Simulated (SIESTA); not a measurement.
**A series of single points on SrO**

System: SrO (Fm-3m, 2 atoms in the cell).
Method: Kohn-Sham DFT of a periodic cell, PBE, PseudoDojo 0.4 standard, converted to PSML, no spin polarisation (SIESTA 5.4.2).

The 7 runs differ only in the geometry, by an even scaling of the cell at fixed fractional positions. The structure derives from an entry of the Crystallography Open Database.

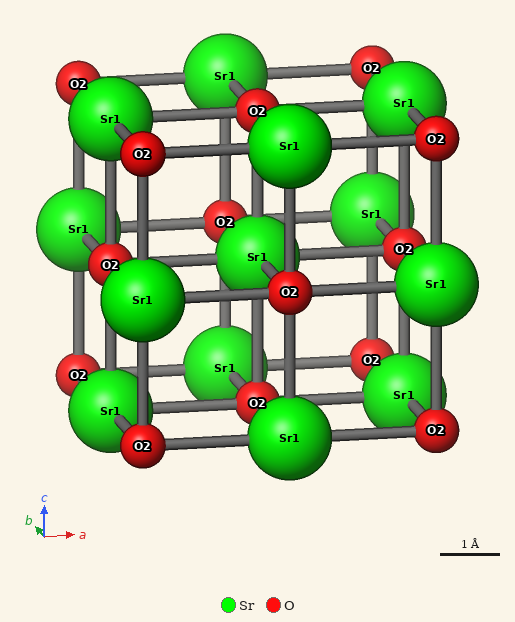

Figure 1. The structure of run 4 (ball-and-stick view of the cell 4 times as large as that of the calculation, set on its symmetry axes, seen slightly off an axis; atoms are numbered from 1 in the order of the input). An atom can appear more than once, as a periodic image.

**Input of run 4**
```
SystemName                      SrO
SystemLabel                     SrO
NumberOfSpecies                 2
NumberOfAtoms                   2
%block ChemicalSpeciesLabel
  1  38 Sr
  2   8 O
%endblock ChemicalSpeciesLabel

LatticeConstant                 1.0 Ang
%block LatticeVectors
     0.0000000000     2.5663000000     2.5663000000
     2.5663000000     0.0000000000     2.5663000000
     2.5663000000     2.5663000000     0.0000000000
%endblock LatticeVectors
AtomicCoordinatesFormat         Fractional
%block AtomicCoordinatesAndAtomicSpecies
     0.5000000000     0.5000000000     0.5000000000  1  Sr
     0.0000000000     0.0000000000     0.0000000000  2  O
%endblock AtomicCoordinatesAndAtomicSpecies

%block kgrid.MonkhorstPack
    9   0   0  0.0
    0   9   0  0.0
    0   0   9  0.0
%endblock kgrid.MonkhorstPack
XC.Functional                   GGA
XC.Authors                      PBE
PAO.BasisSize                   DZP
PAO.EnergyShift                 0.003 Ry
Mesh.Cutoff                     800 Ry
OccupationFunction              FD
ElectronicTemperature           0.05 eV
MaxSCFIterations                120
SCF.MustConverge                false
SCF.Mixer.Method                Pulay
SCF.Mixer.Weight                0.25
SCF.Mixer.History               8
SCF.DM.Tolerance                5.0e-05
SCF.H.Tolerance                 1.0e-03 eV
WriteForces                     true
Charge.Mulliken                 end
Charge.Hirshfeld                end
Charge.Voronoi                  end
SaveRho                         true
SaveElectrostaticPotential      true
%block PAO.Basis
  Sr 5
  n=4 0 2
    3.897 0.000
  n=5 0 2
    9.500 0.000
  n=4 1 2
    4.631 0.000
  n=5 1 1
    9.500
  n=4 2 1
    7.000
%endblock PAO.Basis
```

Command:
```bash
siesta SrO.fdf > SrO.out 2>&1
```

Run 3 has the same physical settings and fractional positions; its lattice vectors (Å) are:
```
   0.000000    2.549076    2.549076
   2.549076    0.000000    2.549076
   2.549076    2.549076    0.000000
```

**Results, with one run withheld**

```tsv
run	volume per atom (Å³)	free energy per atom, from the lowest run given (meV)	pressure (GPa)	gap on the mesh (eV)
1	15.887	57.51	11.67	3.27
2	16.225	35.85	8.89	3.28
3	16.563	?	?	?
4	16.901	8.74	4.12	3.31
5	17.239	2.25	2.05	3.32
6	17.577	0.00	0.15	3.33
7	17.915	1.44	−1.48	3.33
```

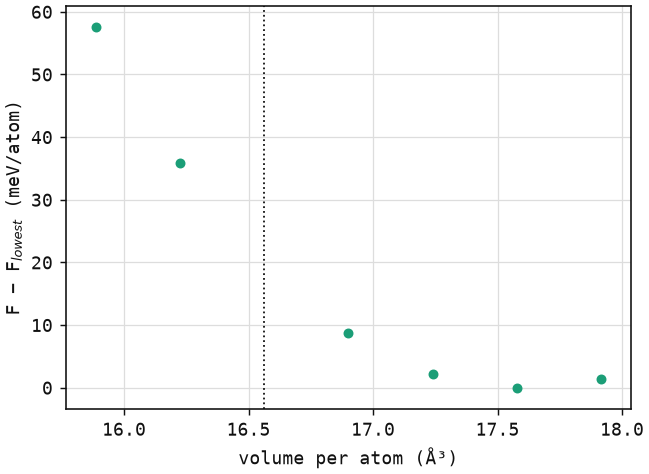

Figure 2. Free energy per atom of the runs given; the dotted line marks run 3.

What should run 3 give?

A cubic polynomial in V^(−2/3) (the Birch–Murnaghan form), fitted to the 6 runs given, misses them by at most 0.03 meV per atom. With x = V^(−2/3) − 0.15166 Å⁻², it reads F = 7.9684 + 4091.9 x + 5.2295e+05 x² + 67926 x³ (meV per atom). At run 3 it gives 19.76 meV per atom, and the run itself gives 19.75. The slope of the fit gives a pressure −dF/dV of 6.39 GPa there, and the run prints 6.35 GPa. The fit has its minimum at 17.609 Å³ per atom, where V d²F/dV² gives 92.2 GPa: the bulk modulus at this level, since symmetry fixes the shape and the positions. The gap on the mesh goes, without turning, from 3.27 eV in run 1 to 3.33 eV in run 7; run 3 has 3.30 eV. These are gaps of this functional on this mesh, which can miss the band edges; they aren't the measured gap.

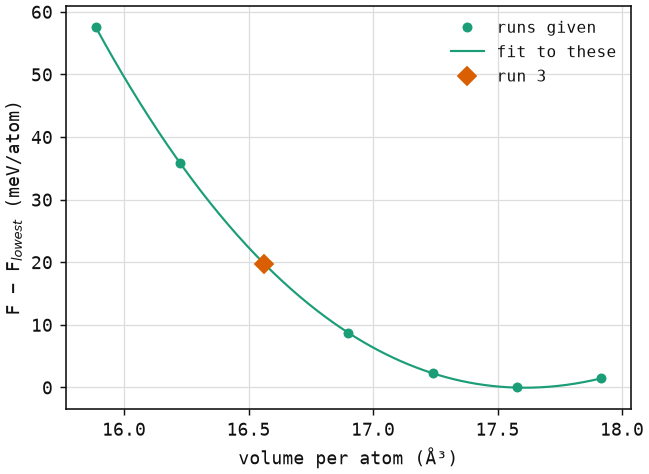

Figure 3. The fit and the withheld run.

**Some lines of the output (run 3)**
```
[...]
outcell: Cell volume (Ang**3)        :     33.1267
stepf: Fermi-Dirac step function
siesta: Etot    =     -1380.872753
siesta: FreeEng =     -1380.872753
        iscf     Eharris(eV)        E_KS(eV)     FreeEng(eV)     dDmax    Ef(eV) dHmax(eV)
siesta: E_KS(eV) =            -1384.5276
siesta: E_KS - E_eggbox =     -1384.5276
siesta: Etot    =     -1384.527608
siesta: FreeEng =     -1384.527608
siesta:         Fermi =      -8.053789
siesta: Cell volume =         33.126713 Ang**3
    Orbital volume contribution        =           2.307111 eV
```

Notes: Points of doubt noted for this run: mulliken charges mean little with such far-reaching orbitals. With a small basis of atomic orbitals these values can differ much from converged plane-wave results.

Timing: 7 timed runs behind this (PBE single point; inputs of 2 atoms) took 35 to 44 s of wall time each (median 36 s), on one thread of Arm Neoverse V2. The hosts were shared, so the times are rough.
